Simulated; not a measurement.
## Zn18O17: nudged elastic band (part 4 of 4)

The same run, continued: Zn18O17 (defect cell, 35 atoms in the cell); DFT PBE, scalar-relativistic, plane waves, PAW, no spin polarisation; cutoff 420 eV, 2×2×2 k-mesh, Gaussian smearing of 0.02 eV. The structure derives from an entry of the Crystallography Open Database.

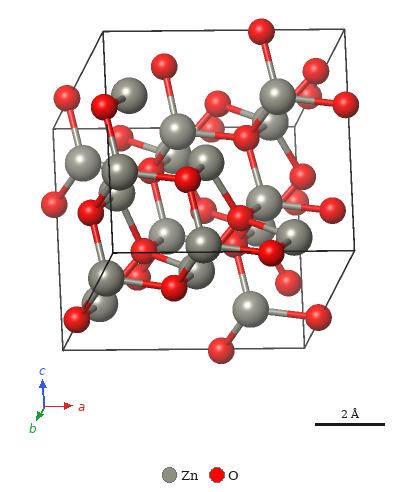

The input geometry (ball-and-stick view of the cell of the calculation, seen at an oblique angle).

**The last band as extended XYZ, continued**
```
35
Lattice="0.0000 5.6802 -5.2933 4.9192 -2.8401 -5.2933 -4.9192 -2.8401 -5.2933" Properties=species:S:1:pos:R:3:forces:R:3 image=2 energy=-69392.81522
Zn   -1.7658   -0.8740   -2.6351   -0.0518   0.0299  -0.0183
Zn    1.6044   -0.8864   -8.0261    0.0059   0.0151  -0.0065
Zn    1.7108   -0.8060   -2.6167   -0.3513  -0.1850  -0.1909
Zn   -0.0864    1.7615   -7.9100   -0.0155   0.3967  -0.1909
Zn   -0.0353    1.9228   -2.6140   -0.0085  -0.0143  -0.0505
Zn   -0.0699   -3.7863   -8.0261   -0.0101  -0.0126  -0.0065
Zn    3.2541    1.9081   -7.9443   -0.0198   0.0114  -0.0159
Zn   -1.7383   -0.8898   -7.6350    0.0304  -0.0176   0.0091
Zn   -3.3226    1.9092   -7.9073    0.0082   0.0145  -0.0505
Zn    0.0220    3.7741   -5.2950   -0.0155   0.0089  -0.0234
Zn    3.3663   -1.8946   -5.3386   -0.0594  -0.0145   0.0164
Zn   -1.6297    0.9282  -10.5764   -0.0214   0.0199  -0.0009
Zn    1.6608    0.9472   -5.2832   -0.0279   0.0085  -0.0009
Zn   -3.0250   -1.7917   -5.2995   -0.1302   0.0229  -0.1382
Zn    1.6842    0.8721  -10.6319   -0.0171   0.0587   0.0164
Zn   -0.0006   -1.8931  -10.5396   -0.0260   0.0150  -0.0034
Zn    0.1858   -2.0007   -5.5579   -0.1986   0.1147   0.0425
Zn   -1.6006    0.6755   -5.2995   -0.0850   0.1013  -0.1382
O    -0.5406    4.0989   -9.1888    1.1741  -0.6779   1.1282
O     3.2354   -1.8057   -8.6024   -0.0006  -0.0500  -0.1169
O    -1.7404    0.9528  -13.9198    0.0121   0.0161   0.0017
O     1.5841    1.0308   -8.6265   -0.0079  -0.0185   0.0017
O    -3.2986   -1.8265   -8.5833    0.0399   0.0284   0.0311
O     1.5417    0.9410  -13.8957    0.0430   0.0255  -0.1169
O    -0.0334   -1.8741  -13.8851   -0.0045   0.0026  -0.0028
O    -0.1047   -1.8330   -8.5030    0.0048  -0.0028  -0.0071
O    -1.7073    0.9298   -8.5833   -0.0046  -0.0488   0.0311
O     3.2996    1.8818  -11.2555   -0.0209   0.0121   0.0212
O     1.7439   -0.9188   -6.0189   -0.0515  -0.0016  -0.0227
O    -3.2601    1.9253  -11.2342   -0.0109   0.0232  -0.0481
O    -0.0179    1.8607   -5.9409   -0.0255  -0.0022  -0.0481
O     0.0905   -3.7878  -11.1919   -0.0662   0.0176  -0.0402
O     0.0279    1.7892  -11.3122   -0.0244   0.0454  -0.0227
O    -1.6271   -0.9540  -11.2434   -0.0153   0.0088   0.0013
O     1.6859   -1.0246  -11.1919   -0.0483   0.0485  -0.0402
35
Lattice="0.0000 5.6802 -5.2933 4.9192 -2.8401 -5.2933 -4.9192 -2.8401 -5.2933" Properties=species:S:1:pos:R:3:forces:R:3 image=3 energy=-69392.27471
Zn   -1.7624   -0.8759   -2.6356   -0.0011   0.0007   0.0119
Zn    1.5963   -0.8863   -8.0372   -0.0025   0.0001   0.0001
Zn    1.8093   -0.7463   -2.5704    0.0026   0.0054   0.0004
Zn   -0.0888    1.6464   -7.8637   -0.0034  -0.0050   0.0004
Zn   -0.0421    1.9317   -2.6121    0.0021  -0.0002  -0.0018
Zn   -0.0740   -3.7794   -8.0372   -0.0014   0.0021   0.0001
Zn    3.2526    1.9089   -7.9533    0.0015  -0.0009  -0.0006
Zn   -1.7554   -0.8800   -7.6502   -0.0011   0.0006   0.0046
Zn   -3.3337    1.9107   -7.9053    0.0012  -0.0017  -0.0018
Zn    0.0172    3.7769   -5.3006   -0.0027   0.0016   0.0019
Zn    3.3762   -1.8880   -5.3556    0.0000  -0.0021  -0.0001
Zn   -1.6313    0.9266  -10.5881   -0.0003  -0.0022   0.0026
Zn    1.6614    0.9495   -5.2949    0.0017   0.0013   0.0026
Zn   -2.9938   -1.7950   -5.2697    0.0025   0.0005  -0.0041
Zn    1.6834    0.8603  -10.6489    0.0018   0.0010  -0.0001
Zn   -0.0004   -1.8932  -10.5522   -0.0002   0.0001   0.0002
Zn    0.2344   -2.0288   -5.5795    0.0071  -0.0041  -0.0086
Zn   -1.5821    0.6501   -5.2697    0.0009  -0.0024  -0.0041
O    -0.8930    4.3024   -9.5543   -0.0096   0.0056   0.0044
O     3.2268   -1.7820   -8.5794    0.0035   0.0007   0.0021
O    -1.7518    0.9521  -13.9342   -0.0018  -0.0014  -0.0036
O     1.5790    1.0411   -8.6409    0.0003   0.0022  -0.0036
O    -3.3184   -1.8295   -8.6061   -0.0034  -0.0017  -0.0029
O     1.5169    0.9366  -13.8726    0.0012  -0.0034   0.0021
O    -0.0403   -1.8701  -13.8967   -0.0003   0.0002  -0.0032
O    -0.1139   -1.8277   -8.5146    0.0018  -0.0010  -0.0015
O    -1.7145    0.9485   -8.6061   -0.0002   0.0038  -0.0029
O     3.2983    1.8825  -11.2729    0.0012  -0.0007  -0.0028
O     1.7519   -0.9155   -6.0234    0.0006  -0.0055   0.0029
O    -3.2642    1.9226  -11.2319   -0.0035  -0.0010   0.0007
O    -0.0177    1.8656   -5.9386   -0.0009   0.0036   0.0007
O     0.1030   -3.7886  -11.1928   -0.0020  -0.0019  -0.0001
O     0.0290    1.7807  -11.3167    0.0051   0.0022   0.0029
O    -1.6307   -0.9519  -11.2561   -0.0014   0.0008   0.0011
O     1.6928   -1.0350  -11.1928    0.0006   0.0027  -0.0001
35
Lattice="0.0000 5.6802 -5.2933 4.9192 -2.8401 -5.2933 -4.9192 -2.8401 -5.2933" Properties=species:S:1:pos:R:3:forces:R:3 image=4 energy=-69392.66168
Zn   -1.6867   -0.9196   -2.7139    0.1386  -0.0800  -0.1036
Zn    1.6015   -0.8739   -8.0082    0.0206   0.0142   0.0698
Zn    1.6569   -0.8871   -2.6151   -0.2366  -0.2432  -0.0566
Zn   -0.0430    1.8487   -7.9084    0.0923   0.3265  -0.0566
Zn   -0.0362    1.9393   -2.6130    0.0231   0.0074   0.0210
Zn   -0.0822   -3.7901   -8.0082   -0.0020  -0.0249   0.0698
Zn    3.2436    1.9141   -7.9668   -0.0016   0.0009  -0.0038
Zn   -1.7264   -0.8967   -7.9110    0.0666  -0.0385  -0.4168
Zn   -3.3373    1.9019   -7.9062    0.0052  -0.0237   0.0210
Zn    0.0140    3.7787   -5.3276    0.0017  -0.0010  -0.0192
Zn    3.3749   -1.9040   -5.3611    0.0080  -0.0362   0.0124
Zn   -1.6365    0.9348  -10.5912    0.0078   0.0037   0.0195
Zn    1.6517    0.9499   -5.2979    0.0007  -0.0086   0.0195
Zn   -3.1089   -1.8685   -5.2234   -0.1885  -0.1336   0.0993
Zn    1.6966    0.8694  -10.6544    0.0353   0.0112   0.0124
Zn   -0.0020   -1.8923  -10.5626    0.0108  -0.0062   0.0050
Zn    0.2711   -2.0499   -5.4586    0.0860  -0.0496   0.2231
Zn   -1.5761    0.7865   -5.2234    0.0215   0.2301   0.0993
O    -1.2381    4.5016  -10.0143   -0.5872   0.3390  -0.7469
O     3.2381   -1.7915   -8.5214    0.0325  -0.0256   0.1158
O    -1.7261    0.9585  -13.9387    0.0550   0.0048   0.0115
O     1.5864    1.0156   -8.6454    0.0233  -0.0500   0.0115
O    -3.3134   -1.8634   -8.5702    0.0207  -0.0670   0.0754
O     1.5308    0.9316  -13.8146    0.0384  -0.0154   0.1158
O    -0.0372   -1.8720  -13.9036    0.0184  -0.0106   0.0063
O    -0.0945   -1.8389   -8.5068    0.0446  -0.0257   0.0304
O    -1.6827    0.9611   -8.5702    0.0684   0.0155   0.0754
O     3.3023    1.8802  -11.3047    0.0230  -0.0133  -0.0324
O     1.7413   -0.9198   -5.9932   -0.0014  -0.0208   0.0724
O    -3.2501    1.9275  -11.2233    0.0356   0.0002   0.0352
O    -0.0148    1.8509   -5.9300    0.0176  -0.0309   0.0352
O     0.1271   -3.7859  -11.1886    0.0545  -0.0062   0.0315
O     0.0275    1.7920  -11.2865    0.0173   0.0116   0.0724
O    -1.6277   -0.9536  -11.2445    0.0173  -0.0100   0.0438
O     1.7025   -1.0572  -11.1886    0.0326  -0.0441   0.0315
35
Lattice="0.0000 5.6802 -5.2933 4.9192 -2.8401 -5.2933 -4.9192 -2.8401 -5.2933" Properties=species:S:1:pos:R:3:forces:R:3 image=5 energy=-69393.76672
Zn   -1.6035   -0.9676   -2.7558    0.1622  -0.0937  -0.0464
Zn    1.6067   -0.8916   -7.9701    0.0216  -0.0385   0.0922
Zn    1.5121   -1.0085   -2.6805   -0.2431  -0.2261  -0.0974
Zn   -0.0103    2.0348   -7.9738    0.0743   0.3236  -0.0974
Zn   -0.0210    1.9277   -2.6204    0.0428  -0.0259   0.0104
Zn   -0.0643   -3.7858   -7.9701    0.0442   0.0005   0.0922
Zn    3.2395    1.9165   -7.9678    0.0084  -0.0049   0.0193
Zn   -1.6864   -0.9197   -7.9524    0.0908  -0.0524  -0.0404
Zn   -3.3197    1.8944   -7.9136    0.0438  -0.0241   0.0104
Zn    0.0081    3.7821   -5.3287    0.0002  -0.0001   0.0242
Zn    3.3464   -1.9109   -5.3501   -0.0380  -0.0206   0.0443
Zn   -1.6387    0.9448  -10.5867    0.0124   0.0091   0.0333
Zn    1.6419    0.9467   -5.2934   -0.0017  -0.0153   0.0333
Zn   -3.2106   -1.9173   -5.2423   -0.1718  -0.0963  -0.0077
Zn    1.6883    0.8975  -10.6433   -0.0012   0.0432   0.0443
Zn   -0.0046   -1.8907  -10.5654    0.0108  -0.0062   0.0200
Zn    0.2199   -2.0204   -5.2402   -0.0777   0.0449   0.4252
Zn   -1.5846    0.8990   -5.2423   -0.0025   0.1970  -0.0077
O    -1.4525    4.6254  -10.6125   -0.3810   0.2200  -1.0719
O     3.2602   -1.8477   -8.5171    0.0527  -0.1108   0.0270
O    -1.7001    0.9655  -13.9195    0.0622   0.0060   0.0576
O     1.5933    0.9896   -8.6263    0.0259  -0.0569   0.0576
O    -3.2981   -1.8916   -8.5467    0.0420  -0.0609   0.0598
O     1.5905    0.9406  -13.8104    0.1223   0.0098   0.0270
O    -0.0300   -1.8761  -13.8969    0.0260  -0.0150   0.0346
O    -0.0613   -1.8580   -8.5286    0.0748  -0.0432  -0.0227
O    -1.6506    0.9619   -8.5467    0.0737  -0.0060   0.0598
O     3.3013    1.8808  -11.2994    0.0149  -0.0086   0.0313
O     1.7052   -0.9353   -5.9578   -0.0526  -0.0354   0.0841
O    -3.2626    1.8986  -11.2437   -0.0071  -0.0598  -0.0163
O     0.0039    1.8762   -5.9504    0.0482   0.0361  -0.0163
O     0.0867   -3.7818  -11.1979   -0.0575  -0.0014   0.0078
O     0.0228    1.8310  -11.2510    0.0044   0.0633   0.0841
O    -1.6336   -0.9503  -11.2369    0.0030  -0.0017   0.0365
O     1.6788   -1.0243  -11.1979   -0.0275   0.0505   0.0078
35
Lattice="0.0000 5.6802 -5.2933 4.9192 -2.8401 -5.2933 -4.9192 -2.8401 -5.2933" Properties=species:S:1:pos:R:3:forces:R:3 image=6 energy=-69394.55617
Zn   -1.5027   -1.0259   -2.7158   -0.0031   0.0018  -0.0005
Zn    1.6293   -0.9527   -7.9198   -0.0005  -0.0003   0.0029
Zn    1.5027   -1.0259   -2.7158    0.0031   0.0018  -0.0005
Zn    0.0000    2.0517   -8.0091    0.0000  -0.0036  -0.0005
Zn    0.0000    1.8831   -2.6449    0.0000   0.0000   0.0007
Zn    0.0000   -3.7748   -7.9198    0.0000   0.0006   0.0029
Zn    3.2705    1.8986   -7.9382    0.0000   0.0000   0.0007
Zn   -1.6293   -0.9527   -7.9198    0.0005  -0.0003   0.0029
Zn   -3.2705    1.8986   -7.9382    0.0000   0.0000   0.0007
Zn    0.0000    3.7868   -5.2916    0.0000   0.0000   0.0036
Zn    3.2757   -1.9052   -5.3023    0.0000   0.0011   0.0000
Zn   -1.6480    0.9559  -10.5956    0.0009  -0.0005   0.0000
Zn    1.6277    0.9493   -5.3023    0.0009  -0.0006   0.0000
Zn   -3.2757   -1.9052   -5.3023    0.0000   0.0011   0.0000
Zn    1.6480    0.9559  -10.5956   -0.0009  -0.0005   0.0000
Zn    0.0000   -1.8934  -10.5836    0.0000   0.0000   0.0004
Zn    0.0000   -1.8934   -5.0888    0.0000   0.0000   0.0089
Zn   -1.6277    0.9493   -5.3023   -0.0009  -0.0006   0.0000
O    -1.6076    4.7150  -11.1927   -0.0019   0.0011  -0.0051
O     3.2835   -1.9238   -8.5759    0.0013  -0.0001   0.0006
O    -1.6681    0.9584  -13.8691   -0.0007  -0.0011   0.0006
O     1.6154    0.9654   -8.5759    0.0006   0.0012   0.0006
O    -3.2835   -1.9238   -8.5759   -0.0013  -0.0001   0.0006
O     1.6681    0.9584  -13.8691    0.0007  -0.0011   0.0006
O     0.0000   -1.8934  -13.8731    0.0000   0.0000  -0.0036
O     0.0000   -1.8934   -8.5821    0.0000   0.0000  -0.0006
O    -1.6154    0.9654   -8.5759   -0.0006   0.0012   0.0006
O     3.2936    1.8852  -11.2773    0.0017  -0.0010  -0.0029
O     1.6076   -0.9652   -5.8994    0.0019   0.0011  -0.0051
O    -3.2936    1.8852  -11.2773   -0.0017  -0.0010  -0.0029
O     0.0000    1.9098   -5.9840    0.0000   0.0020  -0.0029
O     0.0000   -3.7901  -11.2237    0.0000  -0.0008   0.0009
O     0.0000    1.9305  -11.1927    0.0000  -0.0022  -0.0051
O    -1.6426   -0.9450  -11.2237   -0.0007   0.0004   0.0009
O     1.6426   -0.9450  -11.2237    0.0007   0.0004   0.0009
```

**Key numbers**

- outcome: converged
- highest image above the start: 2.280 eV
- highest image above the end: 2.281 eV
- electrons treated: 318
- hardware: 4 threads of Arm Neoverse V1, 112 GiB of memory available, shared host
- wall time: 44 min (CPU time 1.9 h)
- peak memory: 3.4 GiB

**Remarks**

Whether the highest image is a saddle point, and of what order, was not checked.
